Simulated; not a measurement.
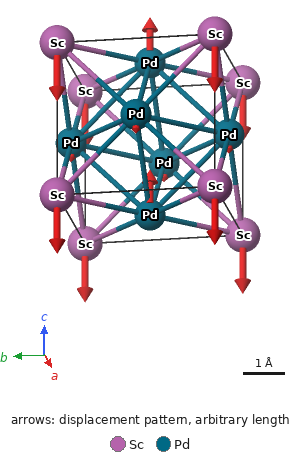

One vibrational mode of solid ScPd$_{3}$ at the zone centre. The red arrows give the relative displacements of the atoms. The picture is a ball-and-stick view of the cell of the calculation, seen from a free direction.

Method: DFT PBEsol, scalar-relativistic, plane waves, PAW. (plane-wave cutoff 420 eV; k-point mesh 10 × 10 × 10; occupations fermi dirac; smearing width 0.15 eV; no spin polarisation)

The frequencies depend somewhat on the k-mesh and the smearing.

**Give the symmetry, activity and frequency of this mode.**

This is the T₁u mode (triply degenerate; one member of the set is drawn) at 5.00 THz, optical level 2 of 3, counted from below, infrared-active by symmetry. All motion is along c; the kinetic energy is shared as Pd 59 %, Sc 41 %. In this calculation the crystal has no gap, so free carriers would screen its infrared response.

Cost: a run of the PBEsol phonon calculation behind this took 4.2 min of wall time on one thread of Arm Neoverse V1, with a peak memory of 1.6 GiB. The host was shared, so the time is rough. The program was a development build.
